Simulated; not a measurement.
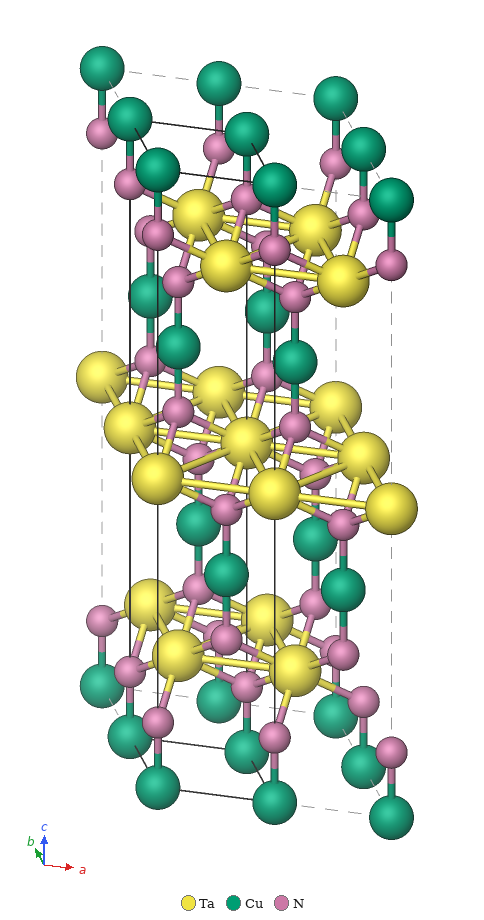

View from a general direction, drawn as a ball-and-stick model. The conventional unit cell (solid box) is repeated to 2×2×1 cells.

TaCuN2, space group R-3m (No. 166), a = 3.07 Å, b = 3.07 Å, c = 17.16 Å, α = 90.00°, β = 90.00°, γ = 120.00°.

Calculation details: DFT r2SCAN, scalar-relativistic, plane waves, PAW; a kinetic-energy cutoff of 500 eV, k-points about 0.20 Å⁻¹ apart, Gaussian smearing of 0.02 eV, no spin polarisation.

Question: Is the electronic structure metallic or gapped?

Answer: A semiconductor at this level, with a gap of 0.61 eV on the k-mesh (the true edges may lie between mesh points, so the gap can be somewhat smaller).

The structure comes from a measured structure from the Crystallography Open Database. It was relaxed with the program, DFT r2SCAN, scalar-relativistic, plane waves, PAW under a constraint or pressure on the cell, so some stress remains.

At this level of theory the run's own cell isn't at rest (compressed, at 15 GPa), so its distances can differ from those at equilibrium, the more so the softer the solid.

Run time: the run behind this (4 atoms in its input) took 2.2 min (wall time) on one thread of virtual AMD Turin (Zen 5), with a peak memory of 0.7 GiB. The command was `dft run input.yaml --threads 1 --pin off --max-ram 2560MiB --backend cpu --events-out ev --progress --plain --runs-dir out`. The host was shared, so the time is rough. The program was a development build.
